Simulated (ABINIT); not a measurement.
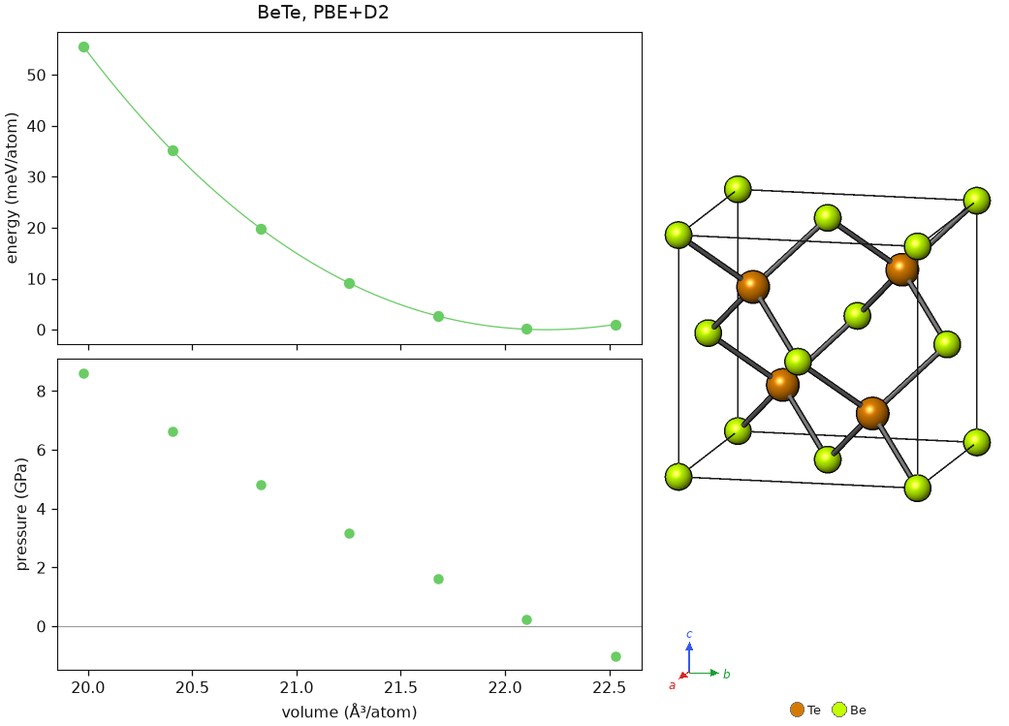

How it was computed, with ABINIT 10.8.3: plane-wave DFT, no spin polarisation; energies at scaled volumes of the given cell, shape and fractions fixed, counted from the fit's minimum, third-order Birch-Murnaghan fit. Level: PBE with D2.

```tsv
setting	value
k mesh	8×8×8
occupations	Fermi–Dirac
smearing width	0.05 eV
potentials	JTH PAW PBE v2.0
wave cutoff	517 eV
program settings	ecut fine grid 1034.03 eV
```

Cell as given: a = 3.917 Å, b = 3.917 Å, c = 3.917 Å, α = 60.00°, β = 60.00°, γ = 60.00°; 2 atoms.

Energy and pressure against volume for BeTe, space group F-43m (No. 216). The conventional cell is drawn beside the plot.

A third-order Birch–Murnaghan fit gives V0 = 22.20 Å³/atom, B0 = 68.4 GPa and B′ = 3.6. The energy is 55.53 meV/atom at volume 19.98 Å³/atom and 1.02 meV/atom at 22.53 Å³/atom; the lowest computed point is at volume 22.10 Å³/atom (0.12 meV/atom). The pressure falls from 8.62 GPa at volume 19.98 Å³/atom to −1.01 GPa at 22.53 Å³/atom, and changes sign near 22.18 Å³/atom.

Note: pressures at fixed basis lie under the slope of the energies.

Input of the run:
```
ndtset 7
getwfk -1
scalecart1 3*0.9795861087
scalecart2 3*0.9864848297
scalecart3 3*0.9932883884
scalecart4 3*1.0000000000
scalecart5 3*1.0066227096
scalecart6 3*1.0131594038
scalecart7 3*1.0196128224

pp_dirpath "./"
pseudos "Te.GGA_PBE-JTH.xml, Be.GGA_PBE-JTH.xml"

acell 7.4027593915 7.4027593915 7.4027593915
rprim
     0.0000000000     0.7071067812     0.7071067812
     0.7071067812     0.0000000000     0.7071067812
     0.7071067812     0.7071067812     0.0000000000
ntypat 2
znucl 52 4
natom 2
typat 1 2
xred
     0.7500000000     0.7500000000     0.7500000000
     0.0000000000     0.0000000000     0.0000000000

ecut 19.0
pawecutdg 38.0

kptopt 1
ngkpt 8 8 8
nshiftk 1
shiftk 0.0 0.0 0.0

ixc 11
vdw_xc 5

nband 9
occopt 3
tsmear 0.00183747

nstep 100
tolvrs 1.0e-9

iomode 3
prtwf 1
prtden 0
prteig 0
prtebands 0
enunit 2
```

Run as:
```bash
abinit run.abi > log 2>&1
```

Cost: the PBE+D2 equation of state behind this (2 atoms in its input) took 84 s (wall time) on one thread of Arm Neoverse N1. The host was shared, so the time is rough.
